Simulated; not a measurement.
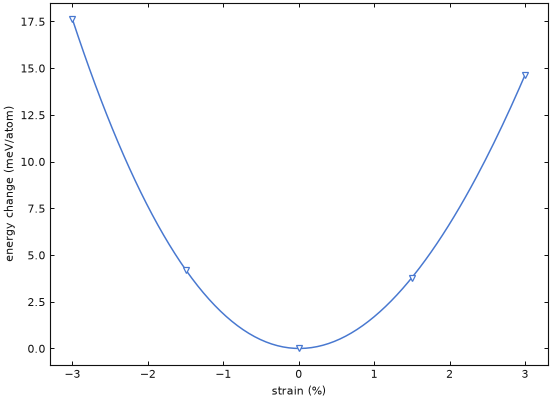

Caption: Energy change against strain for Al₃GaN₄, space group P-43m (No. 215).

The energy rises on both sides of the starting structure, which is therefore the lowest of these points. The energy change is 17.61 meV/atom at strain −3.0 % and 14.63 meV/atom at 3.0 %; the lowest computed point is at strain 0.0 % (0.00 meV/atom).

Calculation: energy, stress and cell of a relaxed crystal along a series of strains, atoms and what the cell freedom names relaxed within the symmetry; plane waves with PAW datasets, Γ-centred k mesh; energies extrapolated to zero smearing. Level: PBEsol, no spin polarisation.

wave cutoff 420 eV; k mesh 6×6×6; occupations Gaussian; smearing width 0.02 eV; strain kind biaxial in the ab plane; cell freedom length and tilt of c free.

Cell as given: a = 4.407 Å, b = 4.407 Å, c = 4.407 Å, α = 90.00°, β = 90.00°, γ = 90.00°; 8 atoms.

One of the inputs:
```
crystal:
  lattice:
    - [4.4069948378, 0.0, 0.0]
    - [0.0, 4.4069948378, 0.0]
    - [0.0, 0.0, 4.4069948378]
  atoms:
    - { symbol: Al, position: [0.5, 0.5, 0.0] }
    - { symbol: Al, position: [0.5, 0.0, 0.5] }
    - { symbol: Al, position: [0.0, 0.5, 0.5] }
    - { symbol: Ga, position: [0.0, 0.0, 0.0] }
    - { symbol: "N", position: [0.7447077174, 0.7447077174, 0.2552922826] }
    - { symbol: "N", position: [0.7447077174, 0.2552922826, 0.7447077174] }
    - { symbol: "N", position: [0.2552922826, 0.7447077174, 0.7447077174] }
    - { symbol: "N", position: [0.2552922826, 0.2552922826, 0.2552922826] }
basis:
  ecutwfc: 420
kpoints:
  mp_grid: { grid: [6, 6, 6] }
hamiltonian:
  xc: pbesol
scf:
  occupations: { method: gaussian, width: 0.02 }
output:
  forces: true
  stress: true
  eigenvalues: true
```

Launched with:
```bash
dft run input.yaml --threads 2 --pin off --max-ram 5120MiB --backend cpu --events-out ev --progress --plain --runs-dir out
```

Wall time of the runs with 8 atoms in the input: PBEsol single point, 3.3 s on 2 threads of Arm Neoverse V1; PBEsol cell relaxation (4 runs), 26 to 31 s each on 2 threads of Intel Xeon at 2.7 GHz. The times give a sense of scale, and aren't a controlled comparison. The hosts were shared, so the times are rough. The program was a development build.
